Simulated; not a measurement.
System: SiNi, space group Pmmn (No. 59).

Structure:
```
CELL_PARAMETERS angstrom
3.02662 0.00000 0.00000
0.00000 3.27350 0.00000
0.00000 0.00000 4.69776
ATOMIC_POSITIONS crystal
Si 0.50000 0.50000 0.84230
Si 0.00000 0.00000 0.15770
Ni 0.50000 0.50000 0.34422
Ni 0.00000 0.00000 0.65578
```

Method: volume and cell lengths of one structure relaxed by several density functionals; plane waves with PAW datasets, Γ-centred k mesh. All runs: no spin polarisation.

occupations Gaussian; smearing width 0.1 eV.

The space group named is that of the starting cell.

Describe the result: the volume by functional. The cases: PBEsol; PBE; PBE+D3(BJ).

PBE+D3(BJ) gives 11.270 Å³/atom, PBEsol 11.315 Å³/atom and PBE 11.721 Å³/atom.

```json
{"functional": "PBEsol", "volume (Å³/atom)": "11.315"}
{"functional": "PBE", "volume (Å³/atom)": "11.721"}
{"functional": "PBE+D3(BJ)", "volume (Å³/atom)": "11.270"}
```

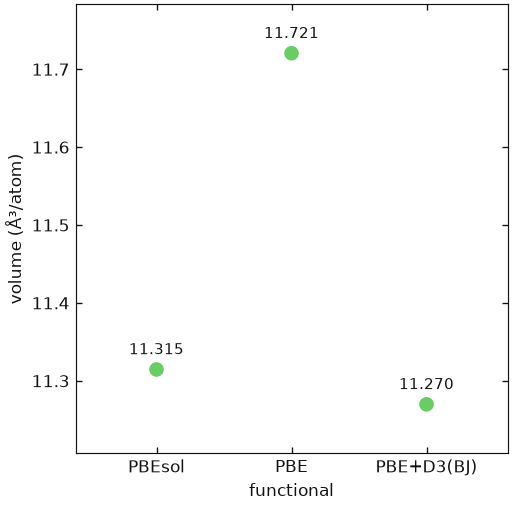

Caveats: no spin polarisation, a magnetic state may lie lower.

Wall times with 4 atoms in the input, where recorded: PBE cell relaxation, 2.1 min; PBEsol cell relaxation, 2.8 min; PBE+D3(BJ) cell relaxation, 2.8 min. They ran on one thread of Arm Neoverse V2. This isn't a like-for-like benchmark. The hosts were shared, and the program was a development build.
